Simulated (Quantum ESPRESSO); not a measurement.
# Pb (Fd-3m) in Quantum ESPRESSO: single point with PBE

Aim: the single point of Pb with PBE.

Program: Quantum ESPRESSO 7.5. These are calculated values, not measurements. Logs are shortened: lines on timing, memory, paths and dates and some standing lists are left out, and cuts for length are marked.

## Step 1: The crystal as given

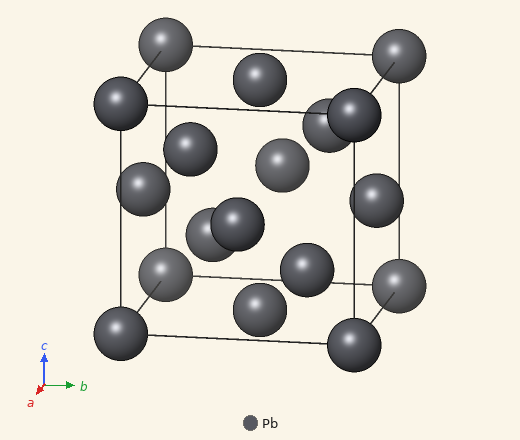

The structure, seen slightly off an axis (lead dark grey).

This isn't the form of Pb at room conditions, which is fcc.

## Step 2: Single point, PBE

Contents of run.py:

```python
import numpy as np
from ase.calculators.espresso import Espresso, EspressoProfile
from ase import Atoms

atoms = Atoms(['Pb', 'Pb'],
              cell=[[0.0, 3.4390000555, 3.4390000555], [3.4390000555, 0.0, 3.4390000555], [3.4390000555, 3.4390000555, 0.0]],
              scaled_positions=[[0.25, 0.25, 0.25], [0.0, 0.0, 0.0]],
              pbc=True)

input_data = {
    'control': {'calculation': 'scf', 'prefix': 'pwscf', 'outdir': './tmp', 'tprnfor': True, 'tstress': True, 'disk_io': 'nowf'},
    'system': {'ecutwfc': 55.0, 'ecutrho': 440.0, 'nbnd': 21, 'occupations': 'smearing', 'smearing': 'fd', 'degauss': 0.00367493},
    'electrons': {'conv_thr': 4e-10, 'electron_maxstep': 120, 'mixing_beta': 0.5},
}
pseudopotentials = {'Pb': 'Pb.pbe-dn-kjpaw_psl.0.2.2.UPF'}
profile = EspressoProfile(command='pw.x', pseudo_dir='pseudo')
dft = Espresso(profile=profile, input_data=input_data, pseudopotentials=pseudopotentials, kpts=(7, 7, 7), koffset=(0, 0, 0))
atoms.calc = dft

print(f'energy {atoms.get_potential_energy():.8f} eV')
print('forces (eV/A)')
print(np.round(atoms.get_forces(), 6))
print('stress (eV/A^3, Voigt)')
print(np.round(atoms.get_stress(), 8))
print(f'Fermi level {dft.get_fermi_level():.4f} eV')
```

Potentials or basis: SSSP 1.3 efficiency PBE.

Command:

```bash
$ OMP_NUM_THREADS=1 python run.py
```

The log of the run:

```text
energy -23688.47203291 eV
forces (eV/A)
[[ 0.  0. -0.]
 [-0. -0.  0.]]
stress (eV/A^3, Voigt)
[-0.01428929 -0.01428929 -0.01428929 -0.         -0.          0.        ]
Fermi level 7.3059 eV
```

espresso.pwi:

```text
&CONTROL
   calculation      = 'scf'
   tstress          = .true.
   tprnfor          = .true.
   outdir           = './tmp'
   prefix           = 'pwscf'
   disk_io          = 'nowf'
   pseudo_dir       = 'pseudo'
/
&SYSTEM
   nbnd             = 21
   ecutwfc          = 55.0
   ecutrho          = 440.0
   occupations      = 'smearing'
   degauss          = 0.00367493
   smearing         = 'fd'
   ntyp             = 1
   nat              = 2
   ibrav            = 0
/
&ELECTRONS
   electron_maxstep = 120
   conv_thr         = 4e-10
   mixing_beta      = 0.5
/
&IONS
/
&CELL
/
&FCP
/
&RISM
/
ATOMIC_SPECIES
Pb 207.2 Pb.pbe-dn-kjpaw_psl.0.2.2.UPF

K_POINTS automatic
7 7 7  0 0 0

CELL_PARAMETERS angstrom
0.00000000000000 3.43900005550000 3.43900005550000
3.43900005550000 0.00000000000000 3.43900005550000
3.43900005550000 3.43900005550000 0.00000000000000

ATOMIC_POSITIONS angstrom
Pb 1.7195000278 1.7195000278 1.7195000278  
Pb 0.0000000000 0.0000000000 0.0000000000
```

espresso.pwo:

```text
This program is part of the open-source Quantum ESPRESSO suite
     for quantum simulation of materials; please cite
         "P. Giannozzi et al., J. Phys.:Condens. Matter 21 395502 (2009);
         "P. Giannozzi et al., J. Phys.:Condens. Matter 29 465901 (2017);
         "P. Giannozzi et al., J. Chem. Phys. 152 154105 (2020);
     in publications or presentations arising from this work. More details at

Warning: card &CELL ignored
Warning: card &FCP ignored
Warning: card &RISM ignored

     file Pb.pbe-dn-kjpaw_psl.0.2.2.UPF: wavefunction(s)  6S renormalized
     Message from routine setup:
     using ibrav=0 with symmetry is DISCOURAGED, use correct ibrav instead

     G-vector sticks info
     --------------------
     sticks:   dense  smooth     PW     G-vecs:    dense   smooth      PW
     Sum        2563    1285    367                85515    30395    4693

     Using Slab Decomposition

     bravais-lattice index     =            0
     lattice parameter (alat)  =       9.1906  a.u.
     unit-cell volume          =     548.9378 (a.u.)^3
     number of atoms/cell      =            2
     number of atomic types    =            1
     number of electrons       =        28.00
     number of Kohn-Sham states=           21
     kinetic-energy cutoff     =      55.0000  Ry
     charge density cutoff     =     440.0000  Ry
     scf convergence threshold =      4.0E-10
     mixing beta               =       0.5000
     number of iterations used =            8  plain     mixing
     Exchange-correlation= SLA  PW   PBX  PBC
                           (   1   4   3   4   0   0   0)

     celldm(1)=   9.190646  celldm(2)=   0.000000  celldm(3)=   0.000000
     celldm(4)=   0.000000  celldm(5)=   0.000000  celldm(6)=   0.000000

     crystal axes: (cart. coord. in units of alat)
               a(1) = (   0.000000   0.707107   0.707107 )
               a(2) = (   0.707107   0.000000   0.707107 )
               a(3) = (   0.707107   0.707107   0.000000 )

     reciprocal axes: (cart. coord. in units 2 pi/alat)
               b(1) = ( -0.707107  0.707107  0.707107 )
               b(2) = (  0.707107 -0.707107  0.707107 )
               b(3) = (  0.707107  0.707107 -0.707107 )

     PseudoPot. # 1 for Pb read from file:
     Pb.pbe-dn-kjpaw_psl.0.2.2.UPF
     Pseudo is Projector augmented-wave + core cor, Zval = 14.0
     Generated using "atomic" code by A. Dal Corso  v.5.0.99 svn rev. 10869
     Shape of augmentation charge: PSQ
     Using radial grid of 1281 points,  6 beta functions with:
                l(1) =   0
                l(2) =   0
                l(3) =   1
                l(4) =   1
                l(5) =   2
                l(6) =   2
     Q(r) pseudized with 0 coefficients

     atomic species   valence    mass     pseudopotential
     Pb               14.00   207.20000     Pb( 1.00)

     48 Sym. Ops., with inversion, found (24 have fractional translation)

   Cartesian axes

     site n.     atom                  positions (alat units)
         1        Pb     tau(   1) = (   0.3535534   0.3535534   0.3535534  )
         2        Pb     tau(   2) = (   0.0000000   0.0000000   0.0000000  )

     number of k points=    20  Fermi-Dirac smearing, width (Ry)=  0.0037
                       cart. coord. in units 2pi/alat
        k(    1) = (   0.0000000   0.0000000   0.0000000), wk =   0.0058309
        k(    2) = (   0.1010153   0.1010153  -0.1010153), wk =   0.0466472
        k(    3) = (   0.2020305   0.2020305  -0.2020305), wk =   0.0466472
        k(    4) = (   0.3030458   0.3030458  -0.3030458), wk =   0.0466472
        k(    5) = (   0.2020305  -0.0000000   0.0000000), wk =   0.0349854
        k(    6) = (   0.3030458   0.1010153  -0.1010153), wk =   0.1399417
[... 12 lines left out ...]
        k(   19) = (  -0.1010153  -0.5050763   0.7071068), wk =   0.1399417
        k(   20) = (  -0.0000000  -0.4040610   0.6060915), wk =   0.1399417

     Dense  grid:    85515 G-vectors     FFT dimensions: (  64,  64,  64)

     Smooth grid:    30395 G-vectors     FFT dimensions: (  48,  48,  48)

     Initial potential from superposition of free atoms

     starting charge      27.9953, renormalised to      28.0000
     Starting wfcs are   18 randomized atomic wfcs +    3 random wfcs

     Self-consistent Calculation

     iteration #  1     ecut=    55.00 Ry     beta= 0.50
     Davidson diagonalization with overlap
     ethr =  1.00E-02,  avg # of iterations =  6.2

     Threshold (ethr) on eigenvalues was too large:
     Diagonalizing with lowered threshold

     Davidson diagonalization with overlap
     ethr =  4.03E-05,  avg # of iterations =  8.7

     total energy              =   -1741.06985726 Ry
     estimated scf accuracy    <       0.01394632 Ry
[... 5 lines left out ...]
     total energy              =   -1741.07009109 Ry
     estimated scf accuracy    <       0.00275021 Ry

     iteration #  3     ecut=    55.00 Ry     beta= 0.50
     Davidson diagonalization with overlap
     c_bands:  1 eigenvalues not converged
     ethr =  9.82E-06,  avg # of iterations =  6.1

     total energy              =   -1741.07060866 Ry
     estimated scf accuracy    <       0.00030275 Ry

     iteration #  4     ecut=    55.00 Ry     beta= 0.50
     Davidson diagonalization with overlap
     ethr =  1.08E-06,  avg # of iterations =  6.3
[... 39 lines left out ...]
     iteration # 10     ecut=    55.00 Ry     beta= 0.50
     Davidson diagonalization with overlap
     ethr =  1.68E-12,  avg # of iterations =  1.3

     End of self-consistent calculation

          k = 0.0000 0.0000 0.0000 (  3767 PWs)   bands (ev):

    -9.9025  -9.9025  -9.9025  -9.8266  -9.8266  -9.3964  -9.3964  -9.3964
    -9.3727  -9.3727  -3.8389   3.3753   7.7035   7.7035   7.7035   9.7217
     9.7217   9.7217  11.4605  15.3891  15.3892

          k = 0.1010 0.1010-0.1010 (  3771 PWs)   bands (ev):
[... 13 lines left out ...]
    -9.9500  -9.9500  -9.8776  -9.7448  -9.7448  -9.4710  -9.4710  -9.4557
    -9.3133  -9.3133  -2.6090   0.3818   6.3884   6.5947   6.5947  10.8284
    10.8284  12.8560  13.6838  15.4949  15.4949

          k = 0.2020-0.0000 0.0000 (  3767 PWs)   bands (ev):

    -9.9186  -9.9169  -9.9169  -9.8038  -9.7706  -9.4856  -9.3948  -9.3734
    -9.3734  -9.3400  -3.6061   2.6025   6.9126   6.9126   8.3448   8.9571
    10.7850  10.7850  12.8139  13.4594  15.8646

          k = 0.3030 0.1010-0.1010 (  3756 PWs)   bands (ev):
[... 25 lines left out ...]
    -9.9450  -9.9338  -9.8861  -9.7833  -9.7557  -9.4768  -9.4573  -9.3921
    -9.3491  -9.3140  -3.3856   1.9969   6.1296   7.2718   7.7971  10.1078
    10.2663  11.3311  13.6492  13.9145  14.2832

          k = 0.4041-0.0000 0.0000 (  3799 PWs)   bands (ev):

    -9.9462  -9.9462  -9.9090  -9.7401  -9.6649  -9.6167  -9.4570  -9.3617
    -9.3247  -9.3247  -2.9256   1.0981   5.9409   5.9409   8.2403   8.8421
    12.5360  12.5360  13.0151  15.1716  16.4932

          k = 0.5051 0.1010-0.1010 (  3790 PWs)   bands (ev):
[... 7 lines left out ...]
    -9.9998  -9.9687  -9.8123  -9.6594  -9.6530  -9.6266  -9.5479  -9.4797
    -9.2863  -9.2547  -1.8839  -0.4187   4.6309   5.8162   8.3279  10.6451
    12.0414  12.6218  14.1269  15.5646  16.3512

          k = 0.0000-0.4041 0.4041 (  3777 PWs)   bands (ev):

    -9.9947  -9.9700  -9.8095  -9.7103  -9.6638  -9.5554  -9.5538  -9.4837
    -9.2846  -9.2634  -2.2565   0.0483   4.6188   6.2364   8.3132  11.4480
    11.5887  11.8153  13.9656  14.3922  16.6557

          k = 0.6061-0.0000 0.0000 (  3796 PWs)   bands (ev):

    -9.9670  -9.9670  -9.8507  -9.7476  -9.6485  -9.5474  -9.5462  -9.4373
    -9.2879  -9.2879  -1.8496  -0.4647   5.4018   5.4018   8.0597   8.3886
    14.1565  14.1565  14.5264  16.3540  17.4467

          k =-0.0000-0.6061 0.6061 (  3812 PWs)   bands (ev):

    -9.9877  -9.9706  -9.8024  -9.7566  -9.6059  -9.5932  -9.5340  -9.4895
    -9.2821  -9.2652  -1.3133  -1.0488   4.9236   5.4435   8.2189   9.0584
    13.4205  13.9362  14.7057  16.4352  16.6057

          k = 0.4041 0.2020 0.0000 (  3788 PWs)   bands (ev):

    -9.9656  -9.9647  -9.8581  -9.7384  -9.6781  -9.5867  -9.4668  -9.4366
    -9.3011  -9.2944  -2.7481   0.7736   5.2739   6.1634   8.7548   9.4584
    11.4225  12.2457  14.1989  15.0606  15.8246

          k =-0.2020-0.4041 0.6061 (  3788 PWs)   bands (ev):
[... 13 lines left out ...]
   -10.0013  -9.9840  -9.7701  -9.6765  -9.6394  -9.5956  -9.5847  -9.5148
    -9.2694  -9.2516  -1.5575  -0.7664   4.6176   5.3207   9.1614  10.6008
    11.7291  12.0171  14.7848  15.8873  17.0551

     the Fermi energy is     7.3059 ev

!    total energy              =   -1741.07073348 Ry
     total all-electron energy =    -83528.127665 Ry
     estimated scf accuracy    <          2.8E-10 Ry
     smearing contrib. (-TS)   =      -0.00044763 Ry
     internal energy E=F+TS    =   -1741.07028585 Ry

     The total energy is F=E-TS. E is the sum of the following terms:
     one-electron contribution =    -107.42180870 Ry
     hartree contribution      =      74.40715104 Ry
     xc contribution           =     -88.70982720 Ry
     ewald contribution        =    -162.46346638 Ry
     one-center paw contrib.   =   -1456.88233462 Ry

     convergence has been achieved in  10 iterations

     Forces acting on atoms (cartesian axes, Ry/au):

     atom    1 type  1   force =     0.00000000    0.00000000   -0.00000000
     atom    2 type  1   force =    -0.00000000   -0.00000000    0.00000000

     Total force =     0.000000     Total SCF correction =     0.000000

     Computing stress (Cartesian axis) and pressure

          total   stress  (Ry/bohr**3)                   (kbar)     P=       22.89
   0.00015563  -0.00000000   0.00000000           22.89       -0.00        0.00
   0.00000000   0.00015563   0.00000000            0.00       22.89        0.00
   0.00000000   0.00000000   0.00015563            0.00        0.00       22.89

=------------------------------------------------------------------------------=
   JOB DONE.
=------------------------------------------------------------------------------=
```

Wall time 77 s (1 thread of AMD EPYC 7R43 (Zen 3), shared host); peak memory 0.35 GiB.

Results:

| Property | Result |
| --- | --- |
| Free energy | -23688.4741 eV |
| Pressure | 2.3 GPa |
| Band gap on the k mesh | none (metal or under the smearing width) |

The run has no spin-orbit coupling, so splittings on Pb are missing.

## Step 3: For comparison

An earlier run on the cell as given: functional PBE; potentials or basis SSSP 1.3 efficiency PBE; cutoff 748 eV; density cutoff 5987 eV; k mesh 7 × 7 × 7; occupations fermi-dirac, width 0.05 eV; no spin polarisation.

- Pressure: 2.3 GPa
- Band gap on the k mesh: none (metal or under the smearing width)
